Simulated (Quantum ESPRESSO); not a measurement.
System: wurtzite InP, space group P6_3mc (No. 186), 4 atoms in the cell. The cell is scaled at fixed shape and fractional positions. At 25.73 Å³/atom, a = 4.168 Å, c = 6.840 Å (hexagonal axes). Method: LDA, PseudoDojo 0.4.1 SR LDA standard, no spin polarisation, no spin-orbit coupling, 7×7×4 k mesh, 952 eV cutoff (Quantum ESPRESSO 7.5).

At 25.73 Å³/atom the lowest conduction levels at the points plotted lie 0.42 eV (Γ) and 1.58 eV (A) above the valence top at Γ.

Q: How does each level move from 24.18 Å³/atom to 27.27 Å³/atom?

A: Γ falls by 0.67 eV and A falls by 0.32 eV. Straight lines against ln V have slopes of −5.6 eV at Γ and −2.7 eV at A. The lowest is the one at Γ, over the whole range, so among these points the gap stays direct.

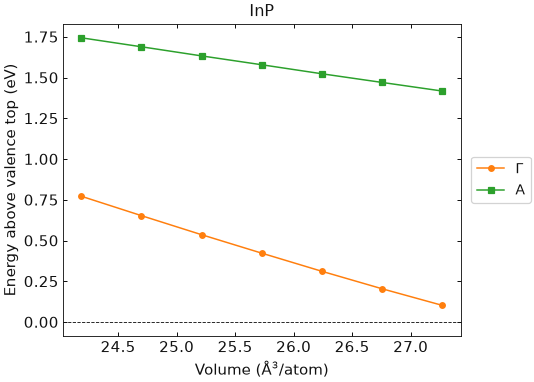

Lowest conduction level at each named k point, counted from the valence-band top at Γ.

```
       volume  Γ (eV)  A (eV)  pressure (GPa)
24.18 Å³/atom    0.77    1.74             1.4
24.70 Å³/atom    0.65    1.69            −0.1
25.21 Å³/atom    0.54    1.63            −1.5
25.73 Å³/atom    0.42    1.58            −2.7
26.24 Å³/atom    0.31    1.52            −3.8
26.76 Å³/atom    0.20    1.47            −4.8
27.27 Å³/atom    0.10    1.42            −5.6
```

Spin-orbit coupling is left out, which matters for In. LDA, GGA and most meta-GGA functionals understate gaps. The usual form of InP is zincblende.

Cost: 7 timed runs behind this (LDA single point; inputs of 4 atoms) took 41 to 46 s of wall time each (median 45 s), on one thread of Intel Xeon 6975P-C (Granite Rapids). Launch command: `OMP_NUM_THREADS=1 pw.x -in pw.in > pw.out`. The hosts were shared, so the times are rough.
